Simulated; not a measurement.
# Run report: In27P26Se (charge +1), field-gradient calculation (part 3 of 3)

Continued. System: In27P26Se (defect cell, 54 atoms in the cell, total charge +1). Method: DFT, PBE, plane waves, PAW, spin-polarised; cutoff 420 eV, 2×2×2 k-mesh, Fermi–Dirac smearing of 0.01 eV, collinear spins. The structure derives from an entry of the Crystallography Open Database. Some settings of this run were made unusual or wrong on purpose.

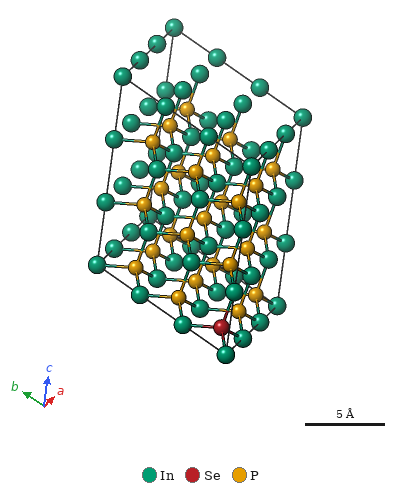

*The structure (ball-and-stick view of the cell of the calculation, seen at an oblique angle).*

## Output, continued
```
  k-point 0 ↑: bands = ["-41.4853", "-41.4853", "-41.4853", "-41.4792", "-41.4792", "-8.4916", "-7.5859", "-7.5859", "-7.5859", "-7.5453", ... 93 levels left out ..., "-6.9186", "-6.9177", "-6.9177", "-6.9177", "-6.9061", "-6.9061", "-6.9061", "-6.9061", "-6.9061", "-6.9036", "-6.9036", "-6.9036", "-6.8950", "-6.8950", "-6.8950", "-6.8923", "-6.8923", "-6.8901", "-6.8901", "-6.8901", "-6.8869", "-6.8869", "-6.8869", "-6.8817", "-6.8817", "-6.8817", "-6.8751", "-6.8346", "-6.8346",
      "-6.8346", "-6.8342", "-6.8342", "-6.8227", "-6.8227", "-6.8156", "-6.8156", "-6.8156", "-6.2723", "-4.3076", "-3.3257", "-3.3257", "-3.3257", "-3.3025", "-3.3025", "-3.3025", "-3.2360", "-3.0402", "-2.9323", "-2.9323", "-2.9065", "-2.9065", "-2.9065", "-2.5641", "-2.2538", "-2.2538", "-2.2538", "-2.1728", "-2.1728", "-2.1728", "-2.1372", "-2.1372", "-2.1262", "-2.1262", "-2.1262", "1.0954", "1.0954", "1.0954", "1.5773", "1.6291",
      "1.6291", "1.6607", "1.6607", "1.6607", "1.6907", "1.6907", "1.6907", "2.2705", "2.2705", "2.2705", "2.2933", "2.5407", "2.5554", "2.5554", "2.5554", "2.6533", "2.6533", "2.6533", "2.6635", "2.6635", "2.6898", "3.3608", "3.3608", "3.3608", "3.6790", "3.6790", "3.7480", "3.7480", "3.7480", "3.7686", "3.7686", "3.7686", "3.7733", "4.6784", "4.6784", "4.6784", "5.1554", "5.1554", "5.1554", "5.2016",
      "5.2016", "5.2016", "5.2193", "5.2193", "5.2193", "5.3920", "5.3920", "5.3920", "5.4101", "5.4316", "5.4316", "5.4316", "5.4373", "5.4373", "5.4633", "5.4633", "5.4633", "6.0856", "6.0856", "6.0856", "6.2926", "6.2926", "6.2926", "6.2988", "6.2988", "6.3531", "6.3531", "6.3586", "6.3586", "6.3586", "6.3689", "6.3689", "6.3689", "7.0779", "7.0779", "7.0779", "7.6161", "8.3877", "8.6513", "8.6513",
      "8.6513", "8.7813", "8.7951", "8.7951", "8.7951", "9.1158", "9.1158", "9.1299", "9.1336", "9.1336", "9.1336", "9.6377", "9.6377", "9.6377", "9.6392", "9.6622", "9.6622", "9.7093", "9.7093", "9.7093", "9.7388", "9.7388", "9.7388", "9.9474", "9.9479", "9.9479", "9.9479", "9.9708", "9.9708", "11.1548", "11.1548", "11.1548", "11.8023", "11.8023", "11.8023", "11.8879", "11.8879", "11.9255", "11.9255", "11.9255",
      "11.9652", "11.9652", "11.9652", "12.0064", "12.0064", "12.0064", "12.0111", "12.0111", "12.0244", "12.0244", "12.0244"]
  k-point 1 ↑: bands = ["-41.4853", "-41.4853", "-41.4853", "-41.4792", "-41.4792", "-8.4915", "-7.5852", "-7.5852", "-7.5842", "-7.5446", ... 93 levels left out ..., "-6.9204", "-6.9204", "-6.9176", "-6.9168", "-6.9109", "-6.9068", "-6.9068", "-6.9060", "-6.9060", "-6.9053", "-6.9020", "-6.9020", "-6.8937", "-6.8937", "-6.8936", "-6.8906", "-6.8906", "-6.8893", "-6.8879", "-6.8879", "-6.8861", "-6.8861", "-6.8835", "-6.8835", "-6.8828", "-6.8813", "-6.8741", "-6.8345", "-6.8337",
      "-6.8337", "-6.8332", "-6.8332", "-6.8238", "-6.8238", "-6.8152", "-6.8146", "-6.8146", "-6.2696", "-4.0800", "-3.9802", "-3.4041", "-3.4041", "-3.3239", "-3.3239", "-3.2852", "-3.1409", "-2.8094", "-2.8094", "-2.7996", "-2.7945", "-2.7945", "-2.7019", "-2.4825", "-2.2956", "-2.2956", "-2.2528", "-2.2496", "-2.2496", "-2.2179", "-2.1968", "-2.1487", "-2.1487", "-2.1381", "-2.1381", "0.9727", "1.0713", "1.0713", "1.4435", "1.6014",
      "1.6126", "1.6126", "1.6193", "1.6750", "1.6750", "1.7178", "1.7362", "1.7362", "1.9506", "1.9506", "1.9700", "2.0132", "2.0272", "2.0272", "2.9197", "2.9197", "2.9603", "3.1729", "3.1729", "3.1993", "3.6057", "3.6637", "3.6637", "4.0266", "4.0266", "4.0325", "4.0494", "4.2183", "4.2183", "4.3231", "4.3231", "4.3358", "4.4921", "4.6549", "4.6549", "4.6862", "4.7533", "4.7533", "4.8431", "4.8431",
      "4.9095", "4.9201", "4.9572", "4.9880", "5.0186", "5.0186", "5.0275", "5.0520", "5.0520", "5.0872", "5.0939", "5.0939", "5.4661", "5.5317", "5.5317", "5.5947", "5.5947", "5.6393", "5.6393", "5.6506", "5.7791", "5.7862", "5.7945", "5.7945", "6.0151", "6.0151", "6.0888", "6.0890", "6.0890", "6.1051", "6.1327", "6.1327", "6.7147", "6.7147", "6.8308", "6.8308", "8.3878", "8.7728", "8.8953", "9.2128",
      "9.2128", "9.2281", "9.3686", "9.3930", "9.3930", "9.5897", "9.6433", "9.6650", "9.6650", "9.8195", "9.8195", "9.8250", "9.8461", "9.8461", "9.8840", "9.8840", "9.8913", "10.3099", "10.3970", "10.3970", "10.5197", "10.5425", "10.5425", "10.6330", "10.6883", "10.6883", "10.7458", "10.7458", "10.7720", "10.8435", "10.8546", "10.8546", "10.8798", "10.8798", "10.8809", "11.3189", "11.3189", "11.3468", "11.3565", "11.3565",
      "11.3997", "11.5056", "11.5425", "11.5425", "11.5536", "11.6525", "11.6525", "11.7286", "11.7304", "11.7304", "11.7418"]
  k-point 2 ↑: bands = ["-41.4853", "-41.4853", "-41.4853", "-41.4792", "-41.4792", "-8.4915", "-7.5845", "-7.5845", "-7.5845", "-7.5452", ... 93 levels left out ..., "-6.9210", "-6.9210", "-6.9186", "-6.9169", "-6.9098", "-6.9079", "-6.9072", "-6.9072", "-6.9041", "-6.9027", "-6.9027", "-6.9017", "-6.8955", "-6.8955", "-6.8936", "-6.8915", "-6.8900", "-6.8887", "-6.8858", "-6.8858", "-6.8857", "-6.8852", "-6.8852", "-6.8824", "-6.8816", "-6.8816", "-6.8743", "-6.8341", "-6.8335",
      "-6.8335", "-6.8332", "-6.8324", "-6.8245", "-6.8240", "-6.8152", "-6.8152", "-6.8132", "-6.2687", "-3.9999", "-3.8730", "-3.6355", "-3.6355", "-3.6033", "-3.3898", "-2.7265", "-2.7095", "-2.7095", "-2.6807", "-2.6807", "-2.6533", "-2.6346", "-2.6177", "-2.5983", "-2.5609", "-2.5609", "-2.5490", "-2.5490", "-2.5310", "-2.5154", "-2.0745", "-2.0018", "-1.9864", "-1.9674", "-1.9674", "0.9308", "1.0207", "1.0207", "1.4234", "1.4795",
      "1.5330", "1.5577", "1.5716", "1.5716", "1.6463", "1.6714", "1.6714", "1.6808", "2.0556", "2.0556", "2.0979", "2.2003", "2.2151", "2.2379", "2.2570", "2.2570", "3.4216", "3.4216", "3.4719", "3.5885", "3.7789", "3.9116", "3.9116", "4.2717", "4.2922", "4.2922", "4.2978", "4.3117", "4.3893", "4.3956", "4.3979", "4.3979", "4.4200", "4.4266", "4.4266", "4.4284", "4.6081", "4.6847", "4.6847", "4.8107",
      "4.8987", "4.8987", "4.9275", "4.9434", "4.9434", "4.9602", "4.9884", "5.0005", "5.1796", "5.2570", "5.2570", "5.3278", "5.3785", "5.3785", "5.4133", "5.4326", "5.4366", "5.4530", "5.4550", "5.4550", "5.5110", "5.5110", "5.6827", "5.6914", "5.7355", "5.7376", "5.7489", "5.7489", "6.2002", "6.2002", "6.2947", "6.2947", "6.6279", "6.6279", "6.6555", "6.6636", "8.7744", "9.1746", "9.1877", "9.4835",
      "9.6197", "9.6197", "9.6676", "9.6856", "9.6856", "9.7107", "9.7643", "9.7786", "9.7949", "9.7949", "9.8238", "9.8264", "10.2127", "10.2234", "10.2867", "10.2905", "10.2905", "10.3006", "10.4396", "10.4396", "10.5957", "10.6434", "10.6508", "10.6695", "10.6695", "10.6813", "10.6824", "10.7228", "10.7546", "10.7546", "10.7589", "10.8736", "10.8823", "10.8823", "10.8826", "10.8881", "10.9154", "10.9154", "11.4266", "11.4269",
      "11.4269", "11.4385", "11.4717", "11.4717", "11.4781", "11.4885", "11.5468", "11.5704", "11.5704", "11.5750", "11.8652"]
  k-point 2 ↓: bands = ["-41.4853", "-41.4853", "-41.4853", "-41.4792", "-41.4792", "-8.4915", "-7.5845", "-7.5845", "-7.5845", "-7.5452", ... 93 levels left out ..., "-6.9210", "-6.9210", "-6.9186", "-6.9169", "-6.9098", "-6.9079", "-6.9072", "-6.9072", "-6.9041", "-6.9027", "-6.9027", "-6.9017", "-6.8955", "-6.8955", "-6.8936", "-6.8915", "-6.8900", "-6.8887", "-6.8858", "-6.8858", "-6.8857", "-6.8852", "-6.8852", "-6.8824", "-6.8816", "-6.8816", "-6.8743", "-6.8341", "-6.8335",
      "-6.8335", "-6.8332", "-6.8324", "-6.8245", "-6.8240", "-6.8152", "-6.8152", "-6.8132", "-6.2687", "-3.9999", "-3.8730", "-3.6355", "-3.6355", "-3.6033", "-3.3898", "-2.7265", "-2.7095", "-2.7095", "-2.6807", "-2.6807", "-2.6533", "-2.6346", "-2.6177", "-2.5983", "-2.5609", "-2.5609", "-2.5490", "-2.5490", "-2.5310", "-2.5154", "-2.0745", "-2.0018", "-1.9864", "-1.9674", "-1.9674", "0.9308", "1.0207", "1.0207", "1.4234", "1.4795",
      "1.5330", "1.5577", "1.5716", "1.5716", "1.6463", "1.6714", "1.6714", "1.6808", "2.0556", "2.0556", "2.0979", "2.2003", "2.2151", "2.2379", "2.2570", "2.2570", "3.4216", "3.4216", "3.4719", "3.5885", "3.7789", "3.9116", "3.9116", "4.2717", "4.2922", "4.2922", "4.2978", "4.3117", "4.3893", "4.3957", "4.3979", "4.3979", "4.4200", "4.4266", "4.4266", "4.4284", "4.6081", "4.6847", "4.6847", "4.8108",
      "4.8987", "4.8987", "4.9275", "4.9434", "4.9434", "4.9602", "4.9884", "5.0005", "5.1796", "5.2570", "5.2570", "5.3278", "5.3785", "5.3785", "5.4133", "5.4326", "5.4366", "5.4530", "5.4550", "5.4550", "5.5110", "5.5110", "5.6827", "5.6914", "5.7355", "5.7376", "5.7489", "5.7489", "6.2002", "6.2002", "6.2947", "6.2947", "6.6279", "6.6279", "6.6555", "6.6637", "8.7744", "9.1747", "9.1877", "9.4835",
      "9.6197", "9.6197", "9.6676", "9.6856", "9.6856", "9.7107", "9.7643", "9.7786", "9.7949", "9.7949", "9.8238", "9.8264", "10.2127", "10.2234", "10.2867", "10.2906", "10.2906", "10.3006", "10.4396", "10.4396", "10.5957", "10.6434", "10.6508", "10.6695", "10.6695", "10.6813", "10.6824", "10.7228", "10.7546", "10.7546", "10.7589", "10.8736", "10.8823", "10.8823", "10.8826", "10.8881", "10.9154", "10.9154", "11.4266", "11.4269",
      "11.4269", "11.4385", "11.4717", "11.4717", "11.4781", "11.4885", "11.5468", "11.5704", "11.5704", "11.5750", "11.8652"]
--- Löwdin populations: 54 sites ---
  site symbol       q [e]    m [muB]
     0     In     12.6464     0.0000
     1     In     12.6464     0.0000
     2     In     12.6699     0.0000
     3     In     12.6464     0.0000
     4     In     12.6832     0.0000
     5     In     12.6832     0.0000
     6     In     12.6699     0.0000
     7     In     12.6832     0.0000
     8     In     12.6699     0.0000
     9     In     12.6464     0.0000
    10     In     12.6832     0.0000
    11     In     12.6832     0.0000
    12     In     12.6832     0.0000
    13     In     12.6836     0.0000
    14     In     12.6832     0.0000
    15     In     12.6832     0.0000
    16     In     12.6832     0.0000
    17     In     12.6791    -0.0000
    18     In     12.6699     0.0000
    19     In     12.6832     0.0000
    20     In     12.6699     0.0000
    21     In     12.6832     0.0000
    22     In     12.6832     0.0000
    23     In     12.6791    -0.0000
    24     In     12.6699     0.0000
    25     In     12.6791    -0.0000
    26     In     12.6791    -0.0000
    27     Se     16.0780    -0.0000
    28      P      5.2507    -0.0000
    29      P      5.2507    -0.0000
    30      P      5.2507    -0.0000
    31      P      5.2510    -0.0000
    32      P      5.2507    -0.0000
    33      P      5.2507    -0.0000
    34      P      5.2507    -0.0000
    35      P      5.2529     0.0000
    36      P      5.2507    -0.0000
    37      P      5.2510    -0.0000
    38      P      5.2507    -0.0000
    39      P      5.2510    -0.0000
    40      P      5.2510    -0.0000
    41      P      5.2524     0.0000
    42      P      5.2507    -0.0000
    43      P      5.2524     0.0000
    44      P      5.2524     0.0000
    45      P      5.2507    -0.0000
    46      P      5.2507    -0.0000
    47      P      5.2529     0.0000
    48      P      5.2507    -0.0000
    49      P      5.2524     0.0000
    50      P      5.2524     0.0000
    51      P      5.2529     0.0000
    52      P      5.2524     0.0000
    53      P      5.2529     0.0000
  spilling = 0.002381 (of n_electrons = 496.000000)
```

## Outcome

```tsv
quantity	value
outcome	converged
electrons treated	496
free energy	−176278.1096 eV
Fermi energy	7.352 eV
gap on the k-point mesh	0.54 eV
net moment of the cell	0.00 μB
integrated absolute moment	0.00 μB
pressure	3.86 GPa
field gradient V_zz (10²¹ V/m²)	In 10.73, In 10.73, In −1.20, In 10.73, In 0.66, In 0.66, In −1.20, In 0.66 (the first 8 of 54 sites)
largest force (length of the vector)	1.691 eV/Å
wall time	68 s (CPU time 4.4 min)
peak memory	5.7 GiB
```

## Notes

The input was spoiled on purpose: a spin that needn't suit the system (`magnetization`). It hardly changed the energy here: the run converged to that of the sound run within 1 meV per atom. Notes on the run: the field gradients leave out spin–orbit coupling; starting moments were lost or changed.

Hardware used for the timed run behind this: 4 threads of AMD EPYC 9R14 (Zen 4). The host was shared, and the program was a development build.
